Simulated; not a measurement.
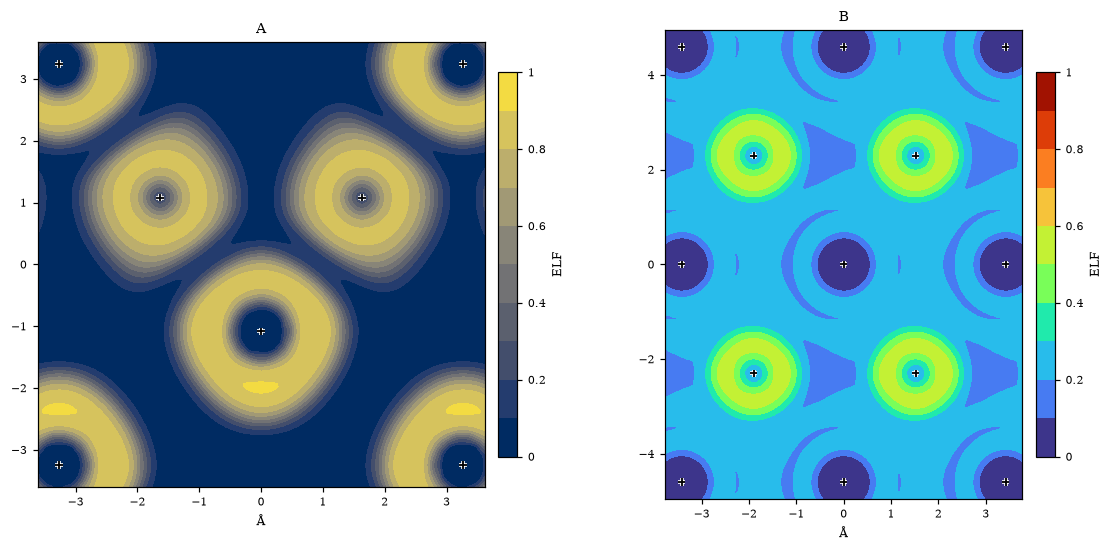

The electron localisation function of 2 systems, each on a plane through atoms (crosses mark nuclei in the plane).

These are results of an electronic-structure code, DFT PBE, scalar-relativistic, plane waves, PAW, not measurements.

System 1: InPd, the (110) plane of the conventional cell. Space group Pmm2; a structure from a database of computed crystals, not necessarily the ambient phase; changed on purpose from its base cell (mode 4 frozen in at -0.096 Å, strain +e along z and -e/2 along x and y -0.0700); not relaxed (largest force 0.7 eV/Å); computed pressure about 2 GPa in this cell; computed without spin polarisation.

```
CELL_PARAMETERS angstrom
0.00000 0.00000 3.07390
0.00000 3.42095 0.00000
-3.42095 0.00000 0.00000
ATOMIC_POSITIONS crystal
In 0.00000 0.00000 0.02692
Pd 0.50000 0.50000 0.47096
```

System 2: BaO, the (110) plane of the conventional cell. Space group P6₃/mmc; a structure from a database of computed crystals, not necessarily the ambient phase; changed on purpose from its base cell (mode 10 frozen in at +0.000 Å, equal normal strain along x, y and z -0.0167); computed pressure about 4 GPa in this cell.

**Match each panel to its system.**

Panel A is system 2, BaO: the plane holds Ba and O. Ba–O (2.71 Å): the ELF is about 0.15 at the midpoint: a largely ionic contact. Panel B is system 1, InPd: the plane holds In and Pd. In–Pd (2.76 Å): the ELF is about 0.25 at the midpoint; no localised pair shows between them.

Run times: of two timed runs behind this (PBE single point; inputs of 2 to 4 atoms), the shorter needed 3.2 s of wall time and the longer 23 s, on one thread of Intel Xeon 6975P-C (Granite Rapids). Launch command: `dft run input.yaml --threads 1 --pin off --max-ram 2048MiB --backend cpu --events-out ev --progress --plain --runs-dir out`. The hosts were shared with other jobs. The program was a development build.
